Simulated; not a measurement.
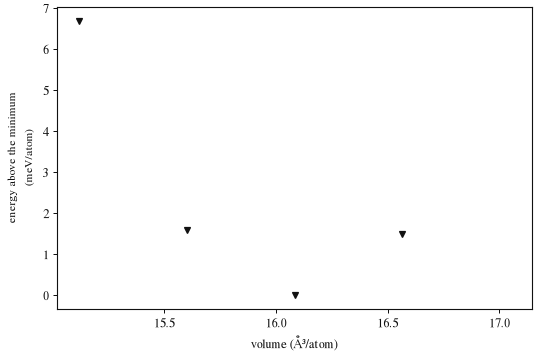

The figure shows the energy above the minimum against volume for BaH₂, space group P6_3/mmc (No. 194).

The given structure:
```xyz
6
Lattice="4.3846 0.0000 0.0000 -2.1923 3.7972 0.0000 0.0000 0.0000 5.7962" Properties=species:S:1:pos:R:3 pbc="T T T"
Ba    2.1923    1.2657    4.3471
Ba    0.0000    2.5315    1.4490
H     0.0000    2.5315    4.3471
H     2.1923    1.2657    1.4490
H     0.0000    0.0000    2.8981
H     0.0000    0.0000    0.0000
```

Calculation: third-order Birch-Murnaghan fit to density functional energies at scaled volumes of the given relaxed cell, shape and atoms relaxed at each volume (as far as symmetry leaves them free); energies count from the fitted minimum; plane waves with PAW datasets, Γ-centred k mesh. Level: PBEsol, no spin polarisation.

- wave cutoff: 420 eV
- k mesh: 6×6×6
- occupations: Gaussian
- smearing width: 0.02 eV

The point at volume 17.049 Å³/atom is left out of the plot. What does the calculation give there?

```json
{"volume (Å³/atom)": "17.049", "energy above the minimum (meV/atom)": "5.7"}
```

Wall-clock times with 6 atoms in the input, where recorded: PBEsol fixed-volume relaxation (4 runs), 5.5 to 7 s each; PBEsol cell relaxation, 12 s. They ran on 2 threads of Arm Neoverse V1. The times give a sense of scale, and aren't a controlled comparison. The hosts were shared with other jobs. The program was a development build.
